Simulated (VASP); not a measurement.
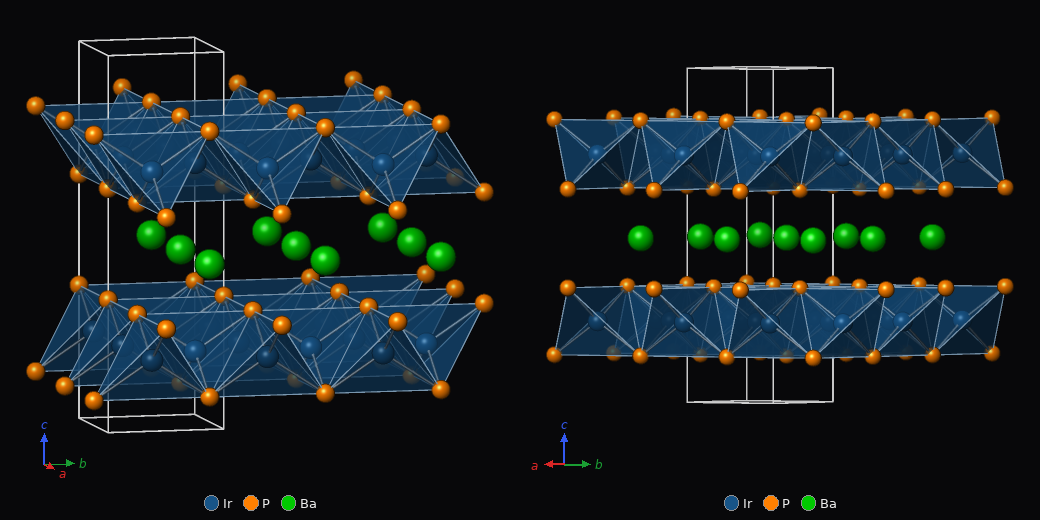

Polyhedra are drawn about Ir (bonds: Ir–P below 2.6 Å); other atoms are plain spheres. Two views of the same piece.

The compound is BaP2Ir2 (space group I4/mmm, No. 139), taken as an entry of the Crystallography Open Database, as set up for an electronic-structure calculation.

What figure surrounds each Ir atom, and what does it share with the other drawn polyhedra?

Answer. Ir: IrP4 tetrahedron, sharing corners with four neighbours and edges with four neighbours.

How do these polyhedra hang together as a whole?

Answer. They form layers of corner- and edge-sharing tetrahedra parallel to (001). Their corner atoms also have Ba as close neighbours (those links are not drawn).

Cost: the PBE single point behind this (5 atoms in its input) took 11 min (wall time) on one MPI rank of Intel Xeon Platinum 8488C (Sapphire Rapids). Launch command: `mpirun -np 1 vasp_std > vasp.out`. The host was shared, so the time is rough.
